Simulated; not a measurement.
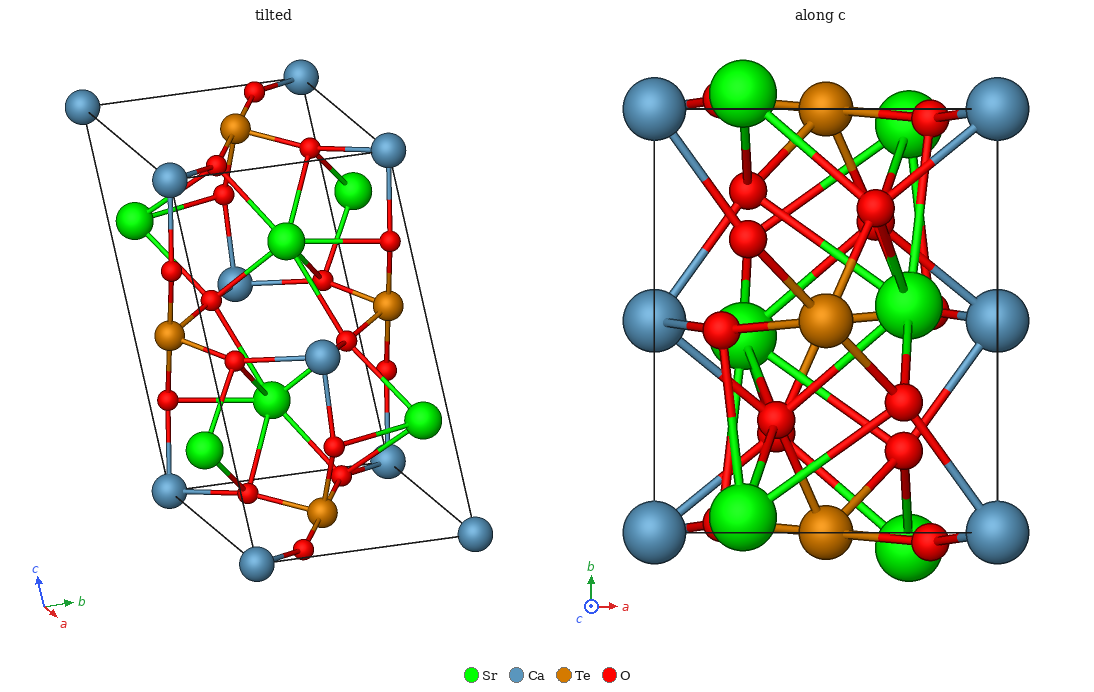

View slightly off an axis and along the c axis, drawn as a ball-and-stick model. Atoms at the boundary of the conventional unit cell (the box) are drawn once for each face, edge or corner they touch.

Sr₂CaTeO₆, space group P2_1/c (No. 14), a = 5.795 Å, b = 5.857 Å, c = 10.037 Å, α = 90.00°, β = 125.04°, γ = 90.00°. Its origin is a structure listed in the Materials Project. Earlier steps of the study may have refined or changed the cell and positions. It was run through an electronic-structure code as a DFT input.

This one geometry was computed with an electronic-structure code (DFT, plane waves, PAW) at five levels of theory: HSE06, r2SCAN, PBE, PBE with spin-orbit coupling and PBE0. It was relaxed beforehand with r2SCAN.

Which level gives the highest pressure at this volume, and what does that say about its equilibrium volume?

Answer. Highest: PBE (4.4 GPa) and PBE with spin-orbit coupling (4.4 GPa), which points to the largest equilibrium volume. Lowest, with the smallest volume: HSE06 (-0.8 GPa) and PBE0 (-0.9 GPa). Levels within 0.5 GPa of each other can't be told apart.

How does the band gap change with the level of theory?

Answer. PBE: a gap of 3.67 eV, indirect; PBE with spin-orbit coupling: a gap of 3.67 eV, indirect; r2SCAN: a gap of 4.33 eV, indirect; HSE06: a gap of 5.39 eV, indirect; PBE0: a gap of 6.13 eV, indirect.

Collect the results in a table.

Answer.
| level | cutoff (eV) | k-mesh of the run's cell | gap (eV) | pressure (GPa) |
| --- | --- | --- | --- | --- |
| HSE06 | 420 | 4×4×2 | 5.39 | -0.8 |
| r2SCAN | 500 | 6×4×4 | 4.33 | 0.0 |
| PBE | 420 | 6×4×4 | 3.67 | 4.4 |
| PBE with spin-orbit coupling | 420 | 6×4×4 | 3.67 | 4.4 |
| PBE0 | 420 | 4×4×2 | 6.13 | -0.9 |

Gaps are taken on the k-mesh, the band path or extra points of each run.

Time and hardware: 5 timed runs behind this (inputs of 20 atoms) needed 16 s to 2.9 min of wall time each (median 57 s), on one NVIDIA H100 GPU, with 2 threads of AMD EPYC 7R13 (Zen 3). Of these: r2SCAN single point, 16 s; PBE band structure, 34 s; HSE06 single point, 2.6 min; PBE0 single point, 2.9 min. This isn't a like-for-like benchmark. The hosts were shared, so the times are rough. The program was a development build.
